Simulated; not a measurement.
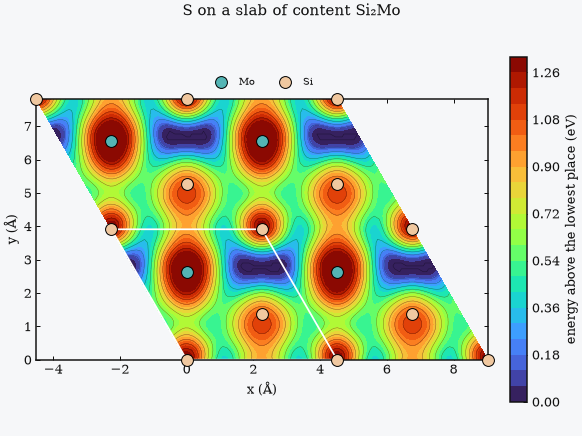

Method: energy and height of an adatom over a grid of places on the top face of the given rigid slab, only its height relaxed, places count in fractions of the surface's own cell from its highest atom, energies count from the lowest place, plane waves with PAW datasets, Γ-centred k mesh. Level: PBEsol, no spin polarisation.

```tsv
setting	value
wave cutoff	420 eV
k mesh	9×9×1
occupations	Gaussian
smearing width	0.1 eV
boundary	dipole corrected
surface cell	(1, 1)
```

Starting cell:
```yaml
crystal:
  lattice:
    - [4.51140, 0.00000, 0.00000]
    - [-2.25570, 3.91070, 0.00000]
    - [0.00000, 0.00000, 23.76720]
  atoms:
    - { symbol: Si, position: [0.16494, 0.32988, 0.35764] }
    - { symbol: Si, position: [0.83506, 0.67012, 0.35764] }
    - { symbol: Mo, position: [0.50000, 0.00000, 0.35764] }
    - { symbol: Si, position: [0.66494, 0.32988, 0.45255] }
    - { symbol: Si, position: [0.33506, 0.67012, 0.45255] }
    - { symbol: Mo, position: [0.00000, 0.00000, 0.45255] }
    - { symbol: Si, position: [0.16476, 0.32952, 0.54836] }
    - { symbol: Si, position: [0.83524, 0.67048, 0.54836] }
    - { symbol: Mo, position: [0.50000, 0.00000, 0.54639] }
    - { symbol: Si, position: [0.66263, 0.32526, 0.64232] }
    - { symbol: Si, position: [0.33737, 0.67474, 0.64232] }
    - { symbol: Mo, position: [0.00000, 0.00000, 0.63828] }
```

Figure. Energy of the adatom over the surface cell, seen from above for S on a slab of content Si₂Mo. The map is interpolated from a 4×4 grid and repeated; circles mark the atoms within 1 Å of the top, the white lines the surface cell, whose origin is the highest atom.

The lowest grid place is (0, 0.75) in fractions of the surface cell, with the adatom 1.79 Å high, and (0.75, 0.75) is as low within 0.02 eV; the highest is (0, 0), 1.29 eV above it, at a height of 2.06 Å. The adsorption energy at the lowest place is −4.93 eV, counted from the clean slab and the free adsorbate.

Caveats: xc potential rough in thin density.

Run times: 11 timed runs behind this (PBEsol relaxation; inputs of 12 to 13 atoms) took 60 s to 2.5 min of wall time each (median 92 s), on 2 threads of AMD EPYC 9R45 (Zen 5). Launch command: `dft run input.yaml --threads 2 --pin off --max-ram 5120MiB --backend cpu --events-out ev --progress --plain --runs-dir out`. The hosts were shared, so the times are rough. The program was a development build.
